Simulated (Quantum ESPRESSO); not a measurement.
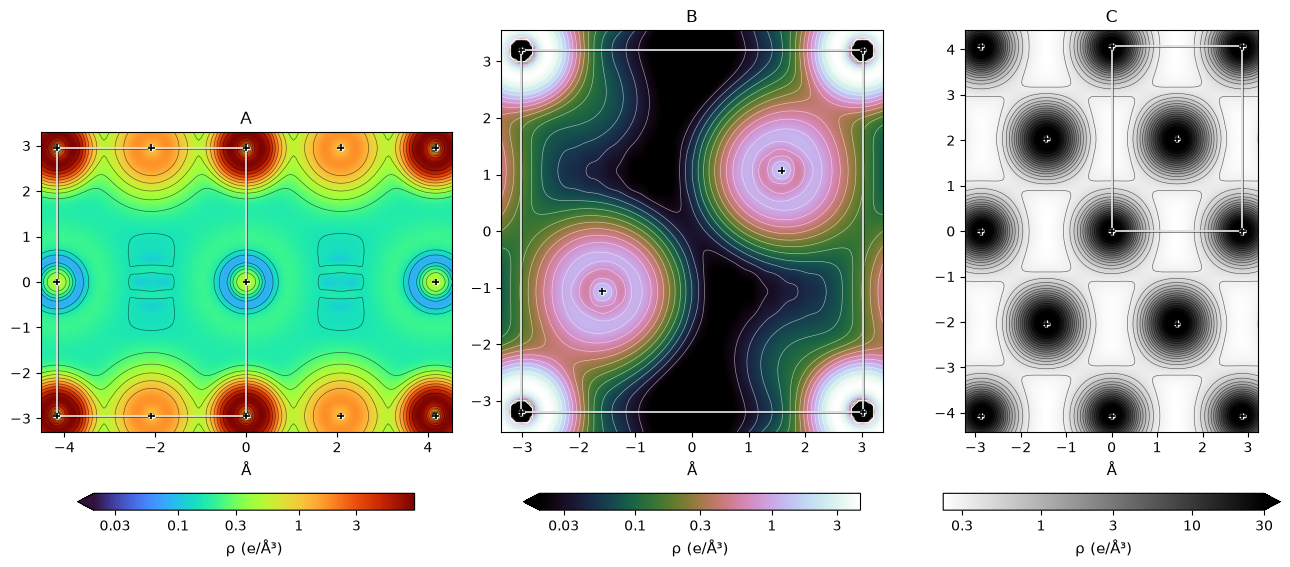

The valence pseudo-density of 3 systems, each on a plane through atoms (crosses mark nuclei in the plane).

Theory: Kohn-Sham DFT of a periodic cell, PBE, SSSP 1.3 efficiency PBE (Quantum ESPRESSO 7.5).

System 1: GaCo, the (101̄) plane of the conventional cell. Space group Pm-3m; spin-polarised, but the moments vanished.

```
CELL_PARAMETERS angstrom
2.87800 0.00000 0.00000
0.00000 2.87800 0.00000
0.00000 0.00000 2.87800
ATOMIC_POSITIONS crystal
Ga 0.50000 0.50000 0.50000
Co 0.00000 0.00000 0.00000
```

System 2: ZrS₂, the (110) plane of the conventional cell. Space group P-3m1; a cell that goes back to a database of computed crystals (as listed there, or changed since), not necessarily the ambient phase.

System 3: Ti₃AlC, the (11̄0) plane of the conventional cell. Space group Pm-3m; a cell that goes back to a database of computed crystals (as listed there, or changed since), not necessarily the ambient phase.

```xyz
5
Lattice="4.1699 0.0000 0.0000 0.0000 4.1699 0.0000 0.0000 0.0000 4.1699" Properties=species:S:1:pos:R:3 pbc="T T T"
Ti    0.0000    2.0850    2.0850
Ti    2.0850    0.0000    2.0850
Ti    2.0850    2.0850    0.0000
Al    0.0000    0.0000    0.0000
C     2.0850    2.0850    2.0850
```

Question: Match each panel to its system.

Answer: Panel A is system 3, Ti₃AlC: the plane holds Ti, Al and C. Ti–C (2.08 Å): ρ is about 0.55 e/Å³ halfway. Panel B is system 2, ZrS₂: the plane holds Zr and S. Zr–S (2.57 Å): ρ is about 0.43 e/Å³ halfway. Panel C is system 1, GaCo: the plane holds Ga and Co. Ga–Co (2.49 Å): ρ at the midpoint is about 0.33 e/Å³.

Timing: 3 timed runs behind this (PBE single point; inputs of 2 to 5 atoms) needed 58 s to 3.6 min of wall time each, on 1 to 2 threads of various Arm Neoverse and Intel Xeon processors. The hosts were shared with other jobs.
